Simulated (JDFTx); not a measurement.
# Run report: Pt, geometry relaxation (part 2 of 2)

The same run, continued: Pt (1 atom in the cell); Kohn-Sham DFT of a periodic cell, PBE, PseudoDojo-SR-PBE-0.5-standard, no spin polarisation (JDFTx 1.7.0 (patched build)); cutoff 1142.88 eV, 10×10×10 k-mesh, fermi-dirac of 0.05 eV. The structure derives from an entry of the Crystallography Open Database.

Geometry of the input (Å; fractional positions):
```
0.0000  1.9609  1.9609
1.9609  0.0000  1.9609
1.9609  1.9609  0.0000
Pt 0.0000  0.0000  0.0000
```

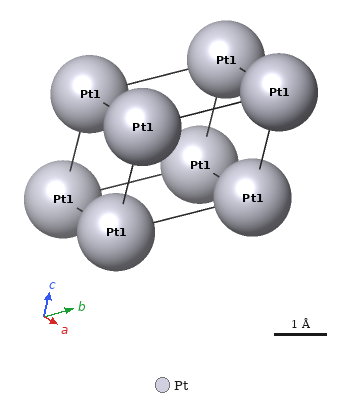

Figure 1. The geometry at step 3 of the log (spheres-only view of the cell of the calculation, seen slightly off an axis; atoms are numbered from 1 in the order of the input).

Output, continued
```
-------------------------------------
     Etot =     -121.1710064205687019
       TS =        0.0004772645506184
-------------------------------------
        F =     -121.1714836851193269

LatticeMinimize: Iter:   2  F: -121.171483685119327  |grad|_K:  1.035e-03  alpha:  1.000e+00  linmin: -1.000e+00

#--- Lowdin population analysis ---
# oxidation-state Pt +0.146

-------- Electronic minimization -----------
Will mix electronic density at each iteration.
	FillingsUpdate:  mu: +0.831282271  nElectrons: 18.000000
	FillingsUpdate:  mu: +0.828174287  nElectrons: 18.000000
SCF: Cycle:  0   F: -121.171487678229951   dF: -1.177e-06   |Residual|: 4.232e-04   |deigs|: 2.686e-06
	FillingsUpdate:  mu: +0.828280087  nElectrons: 18.000000
SCF: Cycle:  1   F: -121.171487894074332   dF: -2.158e-07   |Residual|: 6.106e-05   |deigs|: 1.053e-04
	FillingsUpdate:  mu: +0.828292952  nElectrons: 18.000000
SCF: Cycle:  2   F: -121.171487901230847   dF: -7.157e-09   |Residual|: 1.492e-05   |deigs|: 1.388e-05
	FillingsUpdate:  mu: +0.828289369  nElectrons: 18.000000
SCF: Cycle:  3   F: -121.171487901942854   dF: -7.120e-10   |Residual|: 3.236e-06   |deigs|: 3.576e-06
	FillingsUpdate:  mu: +0.828289071  nElectrons: 18.000000
SCF: Cycle:  4   F: -121.171487902062808   dF: -1.200e-10   |Residual|: 1.056e-06   |deigs|: 1.032e-06
SCF: Converged (|Delta E|<1.000000e-09 for 2 iters).

Setting wave functions to eigenvectors of Hamiltonian
# Lattice vectors:
R =
[            0      3.74828      3.74828  ]
[      3.74828            0      3.74828  ]
[      3.74828      3.74828            0  ]
unit cell volume = 105.324

# Strain tensor in Cartesian coordinates:
[    0.0115277            0            0  ]
[            0    0.0115277            0  ]
[            0            0    0.0115277  ]

# Stress tensor in Cartesian coordinates [Eh/a0^3]:
[ -3.34201e-06            0            0  ]
[            0 -3.34201e-06            0  ]
[            0            0 -3.34201e-06  ]

# Ionic positions in cartesian coordinates:
ion Pt   0.000000000000000   0.000000000000000   0.000000000000000 1

# Forces in Cartesian coordinates:
force Pt   0.000000000000000   0.000000000000000  -0.000000000000000 1

# Energy components:
   Eewald =      -99.0784489930768899
       EH =       19.5734344056207483
     Eloc =      -72.5928421359614333
      Enl =        7.9879839605282905
      Exc =      -23.7717495078093819
 Exc_core =        9.4207029279178709
       KE =       37.2899121590630358
-------------------------------------
     Etot =     -121.1710071837177765
       TS =        0.0004807183450243
-------------------------------------
        F =     -121.1714879020628075

LatticeMinimize: Iter:   3  F: -121.171487902062808  |grad|_K:  1.306e-04  alpha:  1.000e+00  linmin: -1.000e+00

#--- Lowdin population analysis ---
# oxidation-state Pt +0.146

-------- Electronic minimization -----------
Will mix electronic density at each iteration.
	FillingsUpdate:  mu: +0.828289071  nElectrons: 18.000000
	FillingsUpdate:  mu: +0.827897347  nElectrons: 18.000000
SCF: Cycle:  0   F: -121.171487964399105   dF: -1.689e-08   |Residual|: 3.489e-05   |deigs|: 9.349e-07
	FillingsUpdate:  mu: +0.827906364  nElectrons: 18.000000
SCF: Cycle:  1   F: -121.171487969423325   dF: -5.024e-09   |Residual|: 2.022e-05   |deigs|: 8.967e-06
	FillingsUpdate:  mu: +0.827916598  nElectrons: 18.000000
SCF: Cycle:  2   F: -121.171487969594182   dF: -1.709e-10   |Residual|: 1.824e-05   |deigs|: 1.042e-05
	FillingsUpdate:  mu: +0.827910564  nElectrons: 18.000000
SCF: Cycle:  3   F: -121.171487969940785   dF: -3.466e-10   |Residual|: 4.200e-06   |deigs|: 6.177e-06
SCF: Converged (|Delta E|<1.000000e-09 for 2 iters).

Setting wave functions to eigenvectors of Hamiltonian
# Lattice vectors:
R =
[            0      3.74871      3.74871  ]
[      3.74871            0      3.74871  ]
[      3.74871      3.74871            0  ]
unit cell volume = 105.36

# Strain tensor in Cartesian coordinates:
[    0.0116423            0            0  ]
[            0    0.0116423            0  ]
[            0            0    0.0116423  ]

# Stress tensor in Cartesian coordinates [Eh/a0^3]:
[ -1.70477e-07            0            0  ]
[            0 -1.70477e-07            0  ]
[            0            0 -1.70477e-07  ]

# Ionic positions in cartesian coordinates:
ion Pt   0.000000000000000   0.000000000000000   0.000000000000000 1

# Forces in Cartesian coordinates:
force Pt  -0.000000000000000   0.000000000000000   0.000000000000000 1

# Energy components:
   Eewald =      -99.0672270579719338
       EH =       19.5788733688502887
     Eloc =      -72.6092557458675003
      Enl =        7.9879296632803651
      Exc =      -23.7715721846125518
 Exc_core =        9.4207029167270520
       KE =       37.2895422271224390
-------------------------------------
     Etot =     -121.1710068124718589
       TS =        0.0004811574689274
-------------------------------------
        F =     -121.1714879699407845

LatticeMinimize: Iter:   4  F: -121.171487969940785  |grad|_K:  6.664e-06  alpha:  1.000e+00  linmin: -1.000e+00

#--- Lowdin population analysis ---
# oxidation-state Pt +0.146

-------- Electronic minimization -----------
Will mix electronic density at each iteration.
	FillingsUpdate:  mu: +0.827910564  nElectrons: 18.000000
	FillingsUpdate:  mu: +0.827895153  nElectrons: 18.000000
SCF: Cycle:  0   F: -121.171487970536887   dF: -1.351e-11   |Residual|: 2.164e-06   |deigs|: 8.450e-07
	FillingsUpdate:  mu: +0.827894590  nElectrons: 18.000000
SCF: Cycle:  1   F: -121.171487970579875   dF: -4.299e-11   |Residual|: 6.880e-07   |deigs|: 1.126e-06
SCF: Converged (|Delta E|<1.000000e-09 for 2 iters).

Setting wave functions to eigenvectors of Hamiltonian
LatticeMinimize: 	Wolfe criterion not satisfied: alpha: 1  (E-E0)/|gdotd0|: -2.28725  gdotd/gdotd0: 2.04502 (taking cubic step)

-------- Electronic minimization -----------
Will mix electronic density at each iteration.
	FillingsUpdate:  mu: +0.827894590  nElectrons: 18.000000
	FillingsUpdate:  mu: +0.827887236  nElectrons: 18.000000
SCF: Cycle:  0   F: -121.171487970754598   dF: -3.311e-12   |Residual|: 1.038e-06   |deigs|: 3.968e-07
	FillingsUpdate:  mu: +0.827887502  nElectrons: 18.000000
SCF: Cycle:  1   F: -121.171487970756530   dF: -1.933e-12   |Residual|: 9.483e-07   |deigs|: 7.451e-07
SCF: Converged (|Delta E|<1.000000e-09 for 2 iters).

Setting wave functions to eigenvectors of Hamiltonian
LatticeMinimize: 	Wolfe criterion not satisfied: alpha: 1.3851  (E-E0)/|gdotd0|: -2.91949  gdotd/gdotd0: 1.20183 (taking cubic step)

-------- Electronic minimization -----------
Will mix electronic density at each iteration.
	FillingsUpdate:  mu: +0.827887502  nElectrons: 18.000000
	FillingsUpdate:  mu: +0.827880370  nElectrons: 18.000000
SCF: Cycle:  0   F: -121.171487970919387   dF: -7.887e-12   |Residual|: 2.692e-07   |deigs|: 3.196e-07
	FillingsUpdate:  mu: +0.827880303  nElectrons: 18.000000
SCF: Cycle:  1   F: -121.171487970925597   dF: -6.210e-12   |Residual|: 5.289e-08   |deigs|: 7.705e-07
SCF: Converged (|Delta E|<1.000000e-09 for 2 iters).

Setting wave functions to eigenvectors of Hamiltonian
LatticeMinimize: 	Wolfe criterion not satisfied: alpha: 1.81519  (E-E0)/|gdotd0|: -3.52456  gdotd/gdotd0: 1.15409 (taking cubic step)

-------- Electronic minimization -----------
Will mix electronic density at each iteration.
	FillingsUpdate:  mu: +0.827880303  nElectrons: 18.000000
	FillingsUpdate:  mu: +0.827876188  nElectrons: 18.000000
SCF: Cycle:  0   F: -121.171487970992530   dF: -2.274e-13   |Residual|: 2.654e-07   |deigs|: 4.102e-07
	FillingsUpdate:  mu: +0.827876255  nElectrons: 18.000000
SCF: Cycle:  1   F: -121.171487970994107   dF: -1.577e-12   |Residual|: 3.086e-07   |deigs|: 7.899e-07
SCF: Converged (|Delta E|<1.000000e-09 for 2 iters).

Setting wave functions to eigenvectors of Hamiltonian
# Lattice vectors:
R =
[            0      3.74874      3.74874  ]
[      3.74874            0      3.74874  ]
[      3.74874      3.74874            0  ]
unit cell volume = 105.363

# Strain tensor in Cartesian coordinates:
[     0.011653            0            0  ]
[            0     0.011653            0  ]
[            0            0     0.011653  ]

# Stress tensor in Cartesian coordinates [Eh/a0^3]:
[ -1.48777e-07            0            0  ]
[            0 -1.48777e-07            0  ]
[            0            0 -1.48777e-07  ]

# Ionic positions in cartesian coordinates:
ion Pt   0.000000000000000   0.000000000000000   0.000000000000000 1

# Forces in Cartesian coordinates:
force Pt   0.000000000000000  -0.000000000000000   0.000000000000000 1

# Energy components:
   Eewald =      -99.0661763179010393
       EH =       19.5793534226769133
     Eloc =      -72.6107373158148164
      Enl =        7.9879201452521951
      Exc =      -23.7715501345535714
 Exc_core =        9.4207029156637088
       KE =       37.2894805106345117
-------------------------------------
     Etot =     -121.1710067740420982
       TS =        0.0004811969520148
-------------------------------------
        F =     -121.1714879709941073

LatticeMinimize: Iter:   5  F: -121.171487970994107  |grad|_K:  5.815e-06  alpha:  2.045e+00  linmin: -1.000e+00
LatticeMinimize: Converged (|Delta F|<1.000000e-06 for 2 iters).

#--- Lowdin population analysis ---
# oxidation-state Pt +0.146

Dumping 'run.eigStats' ...
	eMin: -2.793208 at state 0 ( [ +0.000000 +0.000000 +0.000000 ] spin 0 )
	HOMO: +0.827397 at state 30 ( [ +0.000000 +0.500000 +0.500000 ] spin 0 )
	mu  : +0.827876
	LUMO: +0.828618 at state 5 ( [ +0.000000 +0.000000 +0.500000 ] spin 0 )
	eMax: +1.842236 at state 5 ( [ +0.000000 +0.000000 +0.500000 ] spin 0 )
	HOMO-LUMO gap: +0.001220
	Optical gap  : +0.010845 at state 23 ( [ +0.000000 +0.300000 +0.400000 ] spin 0 )
Done!
```

Trajectory as extended XYZ (Å, eV, eV/Å), 6 frames, from step=0 to step=5
```
1
Lattice="0.0000 1.9609 1.9609 1.9609 0.0000 1.9609 1.9609 1.9609 0.0000" Properties=species:S:1:pos:R:3:forces:R:3 step=0 energy=-3297.22875
Pt    0.0000    0.0000    0.0000    0.0000   0.0000   0.0000
1
Lattice="0.0000 1.9639 1.9639 1.9639 0.0000 1.9639 1.9639 1.9639 0.0000" Properties=species:S:1:pos:R:3:forces:R:3 step=1 energy=-3297.23259
Pt    0.0000    0.0000    0.0000    0.0000   0.0000   0.0000
1
Lattice="0.0000 1.9817 1.9817 1.9817 0.0000 1.9817 1.9817 1.9817 0.0000" Properties=species:S:1:pos:R:3:forces:R:3 step=2 energy=-3297.24404
Pt    0.0000    0.0000    0.0000    0.0000   0.0000   0.0000
1
Lattice="0.0000 1.9835 1.9835 1.9835 0.0000 1.9835 1.9835 1.9835 0.0000" Properties=species:S:1:pos:R:3:forces:R:3 step=3 energy=-3297.24416
Pt    0.0000    0.0000    0.0000    0.0000   0.0000   0.0000
1
Lattice="0.0000 1.9837 1.9837 1.9837 0.0000 1.9837 1.9837 1.9837 0.0000" Properties=species:S:1:pos:R:3:forces:R:3 step=4 energy=-3297.24416
Pt    0.0000    0.0000    0.0000    0.0000   0.0000   0.0000
1
Lattice="0.0000 1.9837 1.9837 1.9837 0.0000 1.9837 1.9837 1.9837 0.0000" Properties=species:S:1:pos:R:3:forces:R:3 step=5 energy=-3297.24416
Pt    0.0000    0.0000    0.0000    0.0000   0.0000   0.0000
```

Key numbers

| quantity | value |
| --- | --- |
| outcome | converged |
| space group (tolerance 0.01 Å) | Fm-3m (225) |
| electrons treated | 18 |
| free energy | −3297.2442 eV |
| Fermi energy | 22.528 eV |
| gap on the k-point mesh | none (metallic) |
| pressure | 0.00 GPa |
| final volume | 15.61 Å³ |
| largest force (length of the vector) at the end | under 0.001 eV/Å |
| final cell | a = 2.805 Å, b = 2.805 Å, c = 2.805 Å, α = 60.00°, β = 60.00°, γ = 60.00° |

Remarks

Spin–orbit coupling is left out, which matters for Pt.

Hardware: one thread of Arm Neoverse V1. The host was shared with other jobs.
